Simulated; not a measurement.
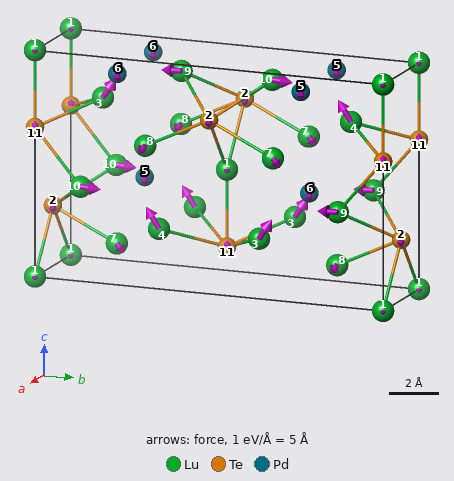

Starting geometry of a crystal of Lu7Te2Pd2 (set up in Imm2) with the computed forces as purple arrows. The picture is a ball-and-stick view of the conventional cell (2 times the calculation's cell), seen slightly off an axis. Lengths and directions refer to the drawn axes.

The start goes back to a measured structure.

The calculation used an electronic-structure code, DFT, PAW plane waves, PBEsol.

The input:
```yaml
crystal:
  lattice:
    - [-1.97164534, 7.71074194, 4.7961424]
    - [1.97164534, -7.71074194, 4.7961424]
    - [1.97164534, 7.71074194, -4.7961424]
  atoms:
    - { symbol: Lu, position: [0.0008, 0.0008, 0.0] }
    - { symbol: Te, position: [0.2673, 0.7673, 0.5] }
    - { symbol: Lu, position: [0.9094, 0.2657, 0.6437] }
    - { symbol: Lu, position: [0.622, 0.2657, 0.3563] }
    - { symbol: Pd, position: [0.696, 0.9325, 0.7635] }
    - { symbol: Pd, position: [0.169, 0.9325, 0.2365] }
    - { symbol: Lu, position: [0.3102, 0.6267, 0.6835] }
    - { symbol: Lu, position: [0.9432, 0.6267, 0.3165] }
    - { symbol: Lu, position: [0.2868, 0.4172, 0.8696] }
    - { symbol: Lu, position: [0.5476, 0.4172, 0.1304] }
    - { symbol: Te, position: [0.6611, 0.6611, 0.0] }
  symmetry: { tolerance: 0.0003 }
kpoints:
  mp_grid: { grid: [5, 5, 5], shift: [0, 0, 0] }
magnetization:
  spin_polarized: false
scf:
  occupations: { method: fermi_dirac }
  lower_state_search: "off"
hamiltonian:
  pseudopotentials: { kind: paw }
  xc: pbesol
basis:
  ecutwfc: 420
  fft_grid_basis: typed
relax:
  max_steps: 60
  f_tol: 0.03
output:
  forces: true
  stress: true
  eigenvalues: true
  populations: true
  elf: true
  write_potential: true
  volumetric_format: npy
  dos:
    e_range: [-12, 8]
    de: 0.05
    projected: { site_lists: { Lu: [Lu], Pd: [Pd], Te: [Te] } }
  bader: false
checkpoint:
  read: saved_state
```

Run as
```bash
dft run input.yaml --threads 2 --pin off --max-ram 2560MiB --backend cpu --events-out ev --progress --plain --runs-dir out
```

**What follows when this structure is relaxed?**

It isn't relaxed: the largest force vector, on Lu atoms, is 0.21 eV/Å. The atoms end up moving mostly along the starting forces (cosine between the two patterns 0.88). Over 3 geometry steps the energy falls by 1.3 meV per atom. The largest force component goes from 0.18 to 0.0058 eV/Å. The largest moves, 0.039 Å, are those of Lu3 and Lu4. Lu4 goes along +c. Largest moves by element: Lu 0.039 Å, Te 0.021 Å, Pd 0.019 Å. The lattice vectors keep their values. Near-neighbour distances that change, for instance: Lu3–Lu7 3.517 → 3.474 Å, Lu3–Pd6 2.915 → 2.881 Å, Lu7–Lu9 3.504 → 3.475 Å, Lu10–Te11 3.085 → 3.108 Å. The space group stays Imm2 (No. 44).

The run behind this (11 atoms in its input) took 3.2 min of wall time on 2 threads of AMD EPYC 9R45 (Zen 5), with a peak memory of 1.4 GiB. The host was shared, and the program was a development build.
